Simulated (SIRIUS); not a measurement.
# A series of single points on Be2C

System: Be2C (Fm-3m, 3 atoms in the cell).
Method: Kohn-Sham DFT of a periodic cell, PBEsol, dojo-sr-pbesol-0.4.1-standard, no spin polarisation (SIRIUS 7.10.0).

The 7 runs differ only in the geometry, by an even scaling of the cell at fixed fractional positions. The structure derives from an entry of the Crystallography Open Database.

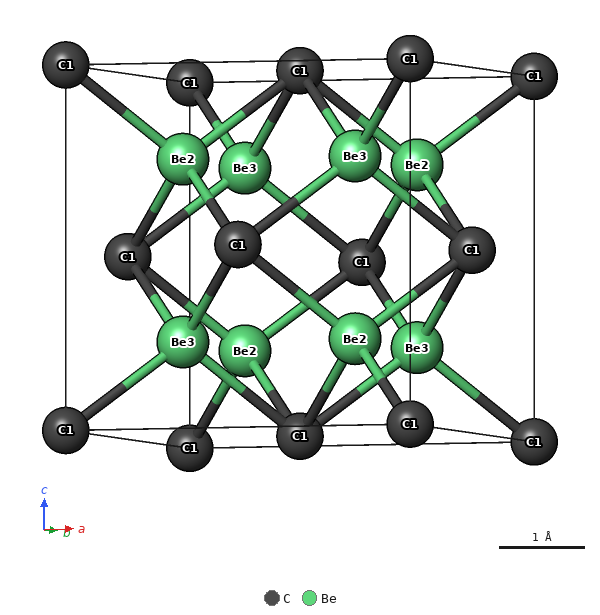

Figure 1. The structure of run 4 (ball-and-stick view of the cell 4 times as large as that of the calculation, set on its symmetry axes, seen at an oblique angle; atoms are numbered from 1 in the order of the input). An atom can appear more than once, as a periodic image.

## Input of run 4
```
{
  "control": {
    "processing_unit": "cpu",
    "verbosity": 2,
    "num_bands_to_print": 13,
    "print_forces": true,
    "print_stress": true
  },
  "parameters": {
    "electronic_structure_method": "pseudopotential",
    "xc_functionals": ["XC_GGA_X_PBE_SOL", "XC_GGA_C_PBE_SOL"],
    "gk_cutoff": 9.4,
    "pw_cutoff": 18.8,
    "ngridk": [11, 11, 11],
    "shiftk": [0, 0, 0],
    "smearing": "fermi_dirac",
    "smearing_width": 0.0018374661,
    "num_bands": 13,
    "num_mag_dims": 0,
    "num_dft_iter": 100,
    "energy_tol": 1e-08,
    "density_tol": 1e-06
  },
  "iterative_solver": {
    "type": "davidson",
    "min_tolerance": 1e-09,
    "tolerance_scale": [0.1, 0.25]
  },
  "mixer": {
    "type": "anderson",
    "beta": 0.7,
    "max_history": 8
  },
  "settings": {
    "tol_ne": 1e-10,
    "pseudo_grid_cutoff": 6.5
  },
  "unit_cell": {
    "lattice_vectors": [
      [0.0, 0.707106781187, 0.707106781187],
      [0.707106781187, 0.0, 0.707106781187],
      [0.707106781187, 0.707106781187, 0.0]
    ],
    "lattice_vectors_scale": 5.7859112211,
    "atom_coordinate_units": "lattice",
    "atom_types": ["C", "Be"],
    "atom_files": {
      "Be": "Be.json",
      "C": "C.json"
    },
    "atoms": {
      "C": [
        [0.0, 0.0, 0.0]
      ],
      "Be": [
        [0.75, 0.75, 0.75],
        [0.25, 0.25, 0.25]
      ]
    }
  }
}
```

Command:
```bash
upf_to_json Be.upf
upf_to_json C.upf
OMP_NUM_THREADS=1 sirius.scf --input=sirius.json --output=out.json --task=0
```

Lattice vectors (Å) and fractional positions of run 4:
```
   0.000000    2.165000    2.165000
   2.165000    0.000000    2.165000
   2.165000    2.165000    0.000000
C   0.000000  0.000000  0.000000
Be  0.750000  0.750000  0.750000
Be  0.250000  0.250000  0.250000
```

Run 5 has the same physical settings and fractional positions; its lattice vectors (Å) are:
```
   0.000000    2.179338    2.179338
   2.179338    0.000000    2.179338
   2.179338    2.179338    0.000000
```

## Results, with one run withheld

| run | volume per atom (Å³) | free energy per atom, from the lowest run given (meV) | pressure (GPa) | gap on the mesh (eV) |
| --- | --- | --- | --- | --- |
| 1 | 6.359 | 11.72 | 11.76 | 1.20 |
| 2 | 6.495 | 3.90 | 6.76 | 1.19 |
| 3 | 6.630 | 0.11 | 2.20 | 1.18 |
| 4 | 6.765 | 0.00 | −1.97 | 1.17 |
| 5 | 6.901 | ? | ? | ? |
| 6 | 7.036 | 9.58 | −9.24 | 1.15 |
| 7 | 7.171 | 18.72 | −12.42 | 1.14 |

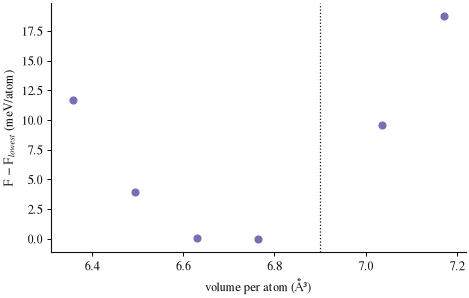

Figure 2. Free energy per atom of the runs given; the dotted line marks run 5.

Fit the runs given and predict run 5.

A cubic polynomial in V^(−2/3) (the Birch–Murnaghan form), fitted to the 6 runs given, misses them by at most 0.01 meV per atom. With x = V^(−2/3) − 0.28046 Å⁻², it reads F = −0.28998 − 211.34 x + 1.225e+05 x² − 1.561e+05 x³ (meV per atom). At run 5 it gives 3.26 meV per atom, and the run itself gives 3.25. The slope of the fit gives a pressure −dF/dV of −5.73 GPa there, and the run prints −5.77 GPa. The fit has its minimum at 6.702 Å³ per atom, where V d²F/dV² gives 205 GPa: the bulk modulus at this level, since symmetry fixes the shape and the positions. The gap on the mesh goes, without turning, from 1.20 eV in run 1 to 1.14 eV in run 7; run 5 has 1.16 eV. These are gaps of this functional on this mesh, which can miss the band edges; they aren't the measured gap.

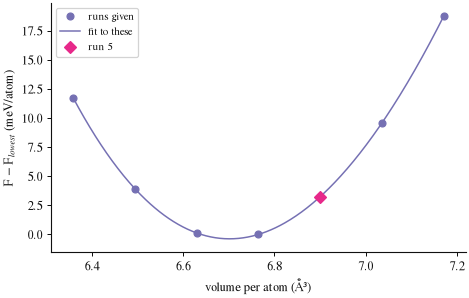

Figure 3. The fit and the withheld run.

## Some lines of the output (run 5)
```
[...]
[find] band gap (eV)                  :       1.16125633
[find] Efermi                         :       0.38201763
[find] Total energy                   :     -33.79957055 (Ha),     -67.59914109 (Ry)
[find] Free energy (E-TS)             :     -33.79957055 (Ha),     -67.59914110 (Ry)
[find] band gap (eV)                  :       1.16199388
[find] Efermi                         :       0.38200303
[find] band gap (eV)                  :       1.16191464
[find] Efermi                         :       0.38200507
[find] band gap (eV)                  :       1.16188859
[find] Efermi                         :       0.38200566
[find] band gap (eV)                  :       1.16188311
[find] Efermi                         :       0.38200589
[find] band gap (eV)                  :       1.16188419
[find] Efermi                         :       0.38200583
```

Run times: 7 timed runs behind this (PBEsol single point; inputs of 3 atoms) needed 27 to 33 s of wall time each (median 32 s), on one thread of Arm Neoverse V1. The hosts were shared with other jobs.
